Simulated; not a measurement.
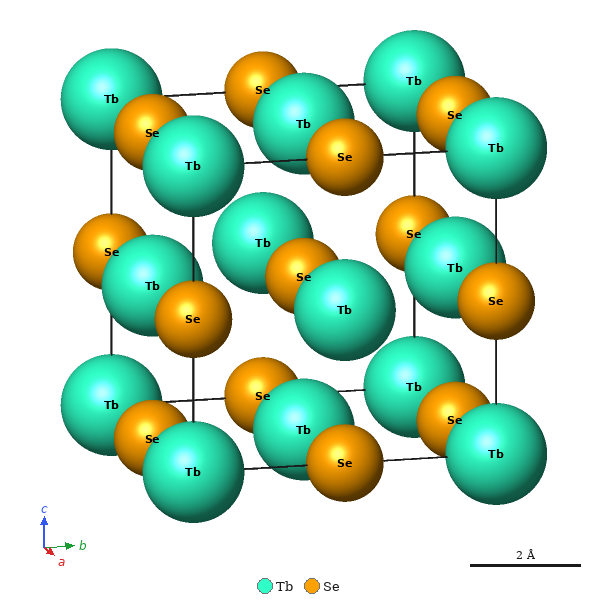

Spheres-only model, viewed slightly off an axis. The conventional unit cell is outlined; an atom on or near a face, edge or corner is repeated at each equivalent position.

Count the atoms and give the formula.

TbSe. The cell holds 4 Tb, 4 Se, counting shared atoms by their share.

What are the crystal system and the lattice centring?

Face-centred cubic.

State the space group and its number.

Fm-3m (No. 225), with Tb on 4a and Se on 4b.

Give the prototype.

Rock salt (NaCl type).

The model was built from a structure as deposited in the Crystallography Open Database. Earlier steps of the study may have refined or changed the cell and positions. A calculation with the program used it as input.

The run behind this (2 atoms in its input) took 4.3 min (wall time) on 4 threads of Arm Neoverse V1, with a peak memory of 1.3 GiB. The host was shared, so the time is rough. The program was a development build.
